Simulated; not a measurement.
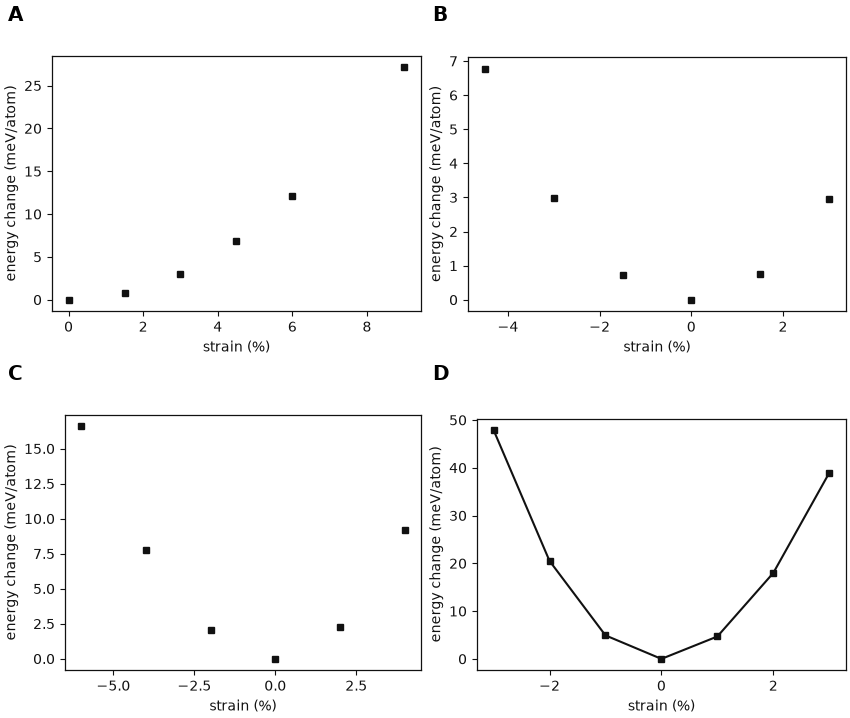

Each panel shows the energy change against strain for one of these solids: Al₃Cu₂, P-3m1 (No. 164), 14.5 Å³/atom, strain kind isotropic; P, Pmna (No. 53), 132.9 Å³/atom, strain kind uniaxial c; Si, P6_3/mmc (No. 194), 20.2 Å³/atom, strain kind shear ca; ZnO, P6_3mc (No. 186), 11.8 Å³/atom, strain kind uniaxial c.

How it was computed, with an electronic-structure code: energy, stress and cell of a relaxed crystal along a series of strains, atoms and what the cell freedom names relaxed within the symmetry; stress is positive in compression; plane waves with PAW datasets, Γ-centred k mesh; energies extrapolated to zero smearing. Level: r2SCAN, no spin polarisation.

> Which panel belongs to which solid?

A is Si (energy change from 0.00 meV/atom to 27.13 meV/atom); B is P (energy change from 0.00 meV/atom to 6.78 meV/atom); C is ZnO (energy change from 0.00 meV/atom to 16.59 meV/atom); D is Al₃Cu₂ (energy change from 0.00 meV/atom to 47.90 meV/atom).

For P, limits of the calculation: a crossing between the sampled k points may be missed; xc potential rough in thin density.

For Si, limits of the calculation: a crossing between the sampled k points may be missed.

Wall time of the runs: r2SCAN single point (4 runs, 4 to 5 atoms), 3.9 to 60 s each; r2SCAN relaxation (11 runs, 4 to 5 atoms), 2.3 to 3.7 min each; r2SCAN cell relaxation (10 runs, 4 atoms), 4.7 to 7.4 min each. They ran on one thread of various AMD EPYC, Arm Neoverse and Intel Xeon processors. Each time covers all that its run computed. The hosts were shared, and the program was a development build.
